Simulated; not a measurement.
# Single-point calculation, with input and output: MoTe$_{2}$ (part 1 of 2)

System: MoTe$_{2}$ (P6₃/mmc, 24 atoms in the cell).
Method: DFT PBE, scalar-relativistic, plane waves, PAW, no spin polarisation.

The structure derives from a Materials Project entry. It belongs to a series of runs on one base structure; here: the perfect crystal in a cell of 24 atoms. Figures and captions count atoms from 1; the log counts them from 0 in places.

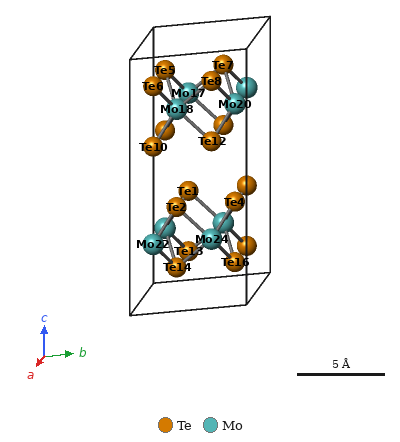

Fig. 1: The input geometry (ball-and-stick view of the cell of the calculation, seen slightly off an axis; atoms are numbered from 1 in the order of the input). An atom can appear more than once, as a periodic image. Near neighbours in the periodic cell (some may lie outside the picture): Te has 3 Mo at 2.74 Å; Mo has 6 Te at 2.74 Å.

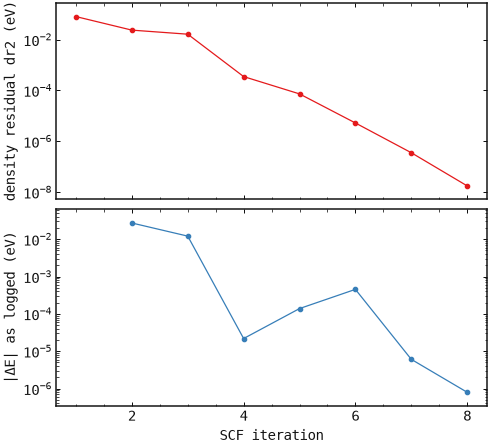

Fig. 2: Convergence of the self-consistent field: density residual dr2 and size of the energy change against the SCF iteration. The residual falls at every step.

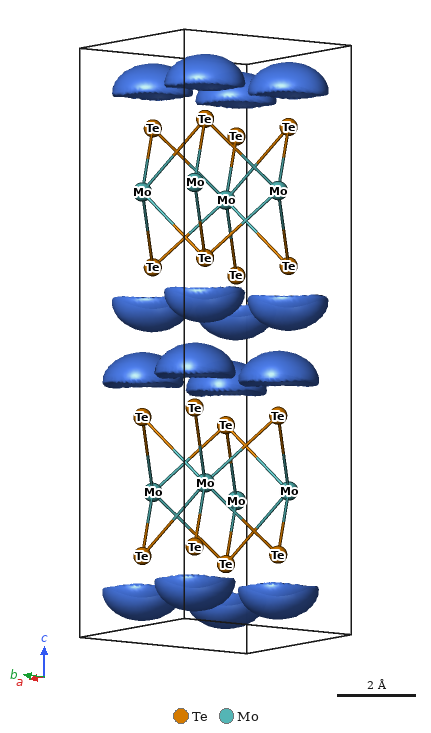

Fig. 3: Isosurface of the ELF at 0.7 (blue), seen at an oblique angle. Core shells and regions of very low density are left out. Sticks mark near contacts. The outline is the calculation cell. Along the contacts the grid gives the following. Te–Mo (2.74 Å): the ELF is about 0.55 at the midpoint. The plotted fields are those of the smooth pseudo-waves, so they aren't physical inside the PAW spheres.

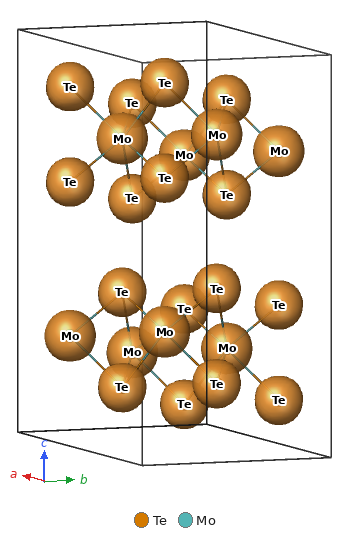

Fig. 4: Isosurface of the valence electron density at 0.8 e/Å³ (orange), seen at an oblique angle. Sticks mark near contacts. The outline is the calculation cell. At this value the density breaks into separate islands; it holds about 70 % of the electrons treated as valence (semicore included). It is pinched off along the Te–Mo (2.74 Å) contacts. On the grid the lowest density along these lines, outside the cores, is 0.44 e/Å³ (Te–Mo, 2.74 Å).

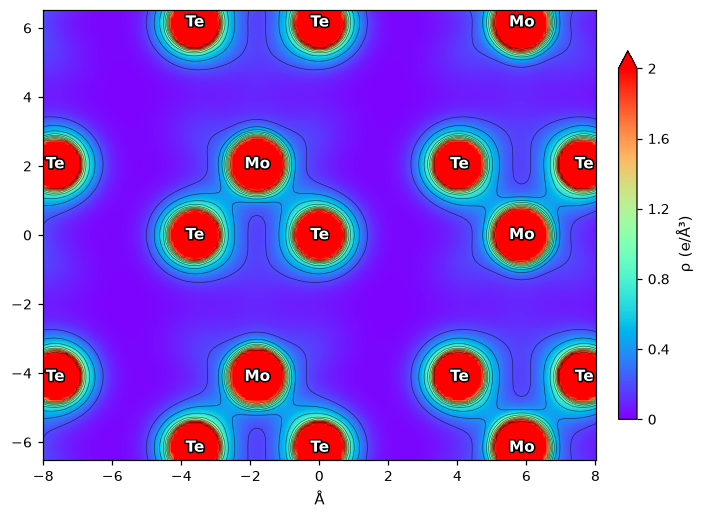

Fig. 5: Valence electron density on the (110) plane of the calculation cell. Te–Mo (2.74 Å): ρ is about 0.44 e/Å³ halfway. Away from the nuclei the density in this plane falls to 0.009 e/Å³ at its lowest.

The input and output of the run follow.

Input file
```yaml
crystal:
  lattice:
    - [3.5566633053, -6.16032155, 0.0]
    - [-7.1133266104, -1.0e-10, 0.0]
    - [0.0, 0.0, -15.3316102852]
  atoms:
    - { symbol: Te, position: [0.1666666667, 0.3333333333, 0.3679298312] }
    - { symbol: Te, position: [0.6666666667, 0.3333333333, 0.3679298312] }
    - { symbol: Te, position: [0.1666666667, 0.8333333333, 0.3679298312] }
    - { symbol: Te, position: [0.6666666667, 0.8333333333, 0.3679298312] }
    - { symbol: Te, position: [0.3333333333, 0.1666666667, 0.8679298312] }
    - { symbol: Te, position: [0.8333333333, 0.1666666667, 0.8679298312] }
    - { symbol: Te, position: [0.3333333333, 0.6666666667, 0.8679298312] }
    - { symbol: Te, position: [0.8333333333, 0.6666666667, 0.8679298312] }
    - { symbol: Te, position: [0.3333333333, 0.1666666667, 0.6320701688] }
    - { symbol: Te, position: [0.8333333333, 0.1666666667, 0.6320701688] }
    - { symbol: Te, position: [0.3333333333, 0.6666666667, 0.6320701688] }
    - { symbol: Te, position: [0.8333333333, 0.6666666667, 0.6320701688] }
    - { symbol: Te, position: [0.1666666667, 0.3333333333, 0.1320701688] }
    - { symbol: Te, position: [0.6666666667, 0.3333333333, 0.1320701688] }
    - { symbol: Te, position: [0.1666666667, 0.8333333333, 0.1320701688] }
    - { symbol: Te, position: [0.6666666667, 0.8333333333, 0.1320701688] }
    - { symbol: Mo, position: [0.1666666667, 0.3333333333, 0.75] }
    - { symbol: Mo, position: [0.6666666667, 0.3333333333, 0.75] }
    - { symbol: Mo, position: [0.1666666667, 0.8333333333, 0.75] }
    - { symbol: Mo, position: [0.6666666667, 0.8333333333, 0.75] }
    - { symbol: Mo, position: [0.3333333333, 0.1666666667, 0.25] }
    - { symbol: Mo, position: [0.8333333333, 0.1666666667, 0.25] }
    - { symbol: Mo, position: [0.3333333333, 0.6666666667, 0.25] }
    - { symbol: Mo, position: [0.8333333333, 0.6666666667, 0.25] }
basis:
  ecutwfc: 420
  xc_grid: 2
kpoints:
  mp_grid: { grid: [2, 2, 2], shift: [0.0, 0.0, 0.0] }
hamiltonian:
  xc: pbe
scf:
  occupations: { method: gaussian, width: 0.01 }
output:
  forces: true
  stress: true
  eigenvalues: true
  write_density: true
  write_potential: true
  elf: true
  volumetric_format: npy
```

Launch command:
```bash
dft run input.yaml --threads 4 --pin off --max-ram 10240MiB --backend cpu --events-out ev --progress --plain --runs-dir out
```

Log
```
Engine: dft, x86_64-unknown-linux-gnu
Pseudopotentials: kind: paw
Pseudopotential: Te, paw, valence charge 16, recommended cutoff 420 eV (normal), Te.paw
Pseudopotential: Mo, paw, valence charge 14, recommended cutoff 420 eV (normal), Mo.paw
Functional definition: PBE
  parameter kappa = 0.804
  parameter beta = 0.06672455060314922
  exchange = pbe_x(kappa = kappa, mu = beta*pi^2/3)
  correlation = pbe_c(beta = beta)
Crystal: 24 atoms, lattice volume = 671.837 Å³
Basis set: ecut = 420 eV, 13065 PW (Γ), exchange–correlation on 96×96×216 points (8 copies of the dense FFT grid, shifted against one another)
Bands: 221, of which v1, the nominal top of the filled ones, is band 184 counted from 1 (183 counted from 0)
Symmetry: 96 space group operations
Space group: P63/mmc (ITA 194), of the structure as read, at distance tolerance 8.8e-5 Å
k-points: 4 of 8
Non-local potential: Te, projectors of the file, l = 0: 2, l = 1: 2, l = 2: 2, l = 3: 2
Non-local potential: Mo, projectors of the file, l = 0: 3, l = 1: 2, l = 2: 2, l = 3: 1
PAW form: soft (Blöchl's): semilocal exchange-correlation on the pseudo side does not see the compensation charge
PAW one-centre angular grid: Te, 590 points (default); XC on 64 Gauss nodes
PAW one-centre angular grid: Mo, 590 points (default); XC on 64 Gauss nodes
Initial density: superposition of atomic densities (neutral atoms: chi_scale 0, normalization atom), corrected by the library's trained network
Initial wavefunctions: pseudopotential atomic-orbital guess
Functional: x = pbe(κ = 0.804, μ = 0.2195149727645171), c = pbe(β = 0.06672455060314922)
SCF iter   1: F=—  HF=-151334.291312 eV  |F-HF|=—  |Δ(HF+E_count)|=         —  Δρ=4.30e-3  dr2=8.08e-2  ethr=1.77e-3  ⟨swp⟩=6.0  Hψ=3206  notcnv=0  defer=1
preconditioner: auto → Resta (q_TF=auto, 2.468 Å⁻¹)  ε∞=7.0  [insulator: Δε(μ)=1.325 eV  Ē_g=7.046 eV  σ=0.010 eV  W_gap=1.00  n_scr=174 (ndim 8)  ℏωp=17.2 eV  f_vac=0.113  D(μ)=0.00/eV (n_scr^D=0)  ε∞_Penn≈7.0]
SCF iter   2: F=—  HF=-151334.318510 eV  |F-HF|=—  |Δ(HF+E_count)|=   2.72e-2  Δρ=2.50e-3  dr2=2.37e-2  ethr=2.20e-5  ⟨swp⟩=2.5  Hψ=1338  notcnv=0  defer=114
SCF iter   3: F=—  HF=-151334.330568 eV  |F-HF|=—  |Δ(HF+E_count)|=   1.21e-2  Δρ=1.13e-3  dr2=1.64e-2  ethr=6.44e-6  ⟨swp⟩=2.0  Hψ=1089  notcnv=0  defer=114
SCF iter   4: F=—  HF=-151334.330590 eV  |F-HF|=—  |Δ(HF+E_count)|=   2.19e-5  Δρ=1.94e-4  dr2=3.52e-4  ethr=4.46e-6  ⟨swp⟩=2.0  Hψ=1022  notcnv=0  defer=114
SCF iter   5: F=—  HF=-151334.330730 eV  |F-HF|=—  |Δ(HF+E_count)|=   1.39e-4  Δρ=6.36e-5  dr2=7.33e-5  ethr=9.56e-8  ⟨swp⟩=2.0  Hψ=1056  notcnv=0  defer=114
SCF iter   6: F=—  HF=-151334.331184 eV  |F-HF|=—  |Δ(HF+E_count)|=   4.54e-4  Δρ=2.06e-5  dr2=5.26e-6  ethr=1.99e-8  ⟨swp⟩=2.0  Hψ=1044  notcnv=0  defer=114
SCF iter   7: F=—  HF=-151334.331190 eV  |F-HF|=—  |Δ(HF+E_count)|=   6.08e-6  Δρ=5.78e-6  dr2=3.55e-7  ethr=1.43e-9  ⟨swp⟩=2.0  Hψ=1058  notcnv=0  defer=114
SCF iter   8: F=-151334.331191 eV  HF=-151334.331191 eV  |F-HF|=5.31e-8  |Δ(HF+E_count)|=   7.97e-7  Δρ=1.44e-6  dr2=1.76e-8  ethr=2.72e-11  ⟨swp⟩=16.0  Hψ=6433  notcnv=0
SCF 1 converged in 8 iterations: F = -151334.331191 eV  dr2 = 1.76e-8
  greatest PAW one-centre occupation: 0.998 electrons in one spin orbital (limit 2), on the Mo atom at site 23 (counted from 0), in its partial waves of l = 0
SCF converged after 8 iterations
Free energy (F): -151334.331191 eV
Harris-Foulkes:  -151334.331191 eV  (|F-HF|=5.31e-8)
Internal energy: -151334.331191 eV  (E = F + TS)
E sigma→0 (E₀):  -151334.331191 eV
Fermi energy:    11.021716 eV
--- Per-component energies (eV) ---
  E_band       = -5245.090524
  E_kinetic    = 6421.453428
  E_local      = -37029.010727  (includes V_loc(G=0)·N_el)
  E_nonlocal   = -3811.534312
  E_hartree    = 19956.512764
  E_xc         = -3456.236401
  E_vxc        = -3498.204894  (∫ρ·V_xc dr)
  E_paw        = -100214.948115  (= ΣΔE_a)
  E_vpaw       = -7240.803661  (= ΣTr[D̂ρ^β])
  E_aug_tail   = -0.002708  (compensation charges beyond the density's cutoff)
  E_ewald      = -33200.565119
  E_smearing   = -0.000000  (= −TS)
  E_closure    = -0.000000  (closes the sum)
  Σ components = -151334.331191   (vs F -151334.331191, Δ=0.00e0)
--- Forces (eV/Å), atoms counted from 1 ---
  atom   1  Te     0.00000000     0.00000000    -0.00956221
  atom   2  Te     0.00000000     0.00000000    -0.00956221
  atom   3  Te     0.00000000     0.00000000    -0.00956221
  atom   4  Te     0.00000000     0.00000000    -0.00956221
  atom   5  Te    -0.00000000    -0.00000000    -0.00956221
  atom   6  Te    -0.00000000    -0.00000000    -0.00956221
  atom   7  Te    -0.00000000    -0.00000000    -0.00956221
  atom   8  Te    -0.00000000    -0.00000000    -0.00956221
  atom   9  Te    -0.00000000    -0.00000000     0.00956221
  atom  10  Te    -0.00000000    -0.00000000     0.00956221
  atom  11  Te    -0.00000000    -0.00000000     0.00956221
  atom  12  Te    -0.00000000    -0.00000000     0.00956221
  atom  13  Te     0.00000000    -0.00000000     0.00956221
  atom  14  Te     0.00000000     0.00000000     0.00956221
  atom  15  Te     0.00000000    -0.00000000     0.00956221
  atom  16  Te     0.00000000     0.00000000     0.00956221
  atom  17  Mo    -0.00000000    -0.00000000    -0.00000000
  atom  18  Mo    -0.00000000    -0.00000000     0.00000000
  atom  19  Mo     0.00000000    -0.00000000    -0.00000000
  atom  20  Mo     0.00000000    -0.00000000     0.00000000
  atom  21  Mo     0.00000000     0.00000000    -0.00000000
  atom  22  Mo    -0.00000000     0.00000000    -0.00000000
  atom  23  Mo     0.00000000     0.00000000     0.00000000
  atom  24  Mo     0.00000000     0.00000000     0.00000000
  max |Σ_I F_I| component: 2.20e-17 eV/Å
--- Stress (GPa, compression-positive) ---
       -0.156937      -0.000000      -0.000000
       -0.000000      -0.156937      -0.000000
        0.000000      -0.000000      -0.022536
  P = ⅓ Tr σ = -0.1121 GPa (-1.121 kbar)
--- Band table (eV) ---
```

Timing: a run of the PBE single point behind this (24 atoms in its input) took 11 s of wall time on 4 threads of Intel Xeon Platinum 8259CL (Skylake/Cascade Lake), with a peak memory of 2.7 GiB. The host was shared, and the program was a development build.
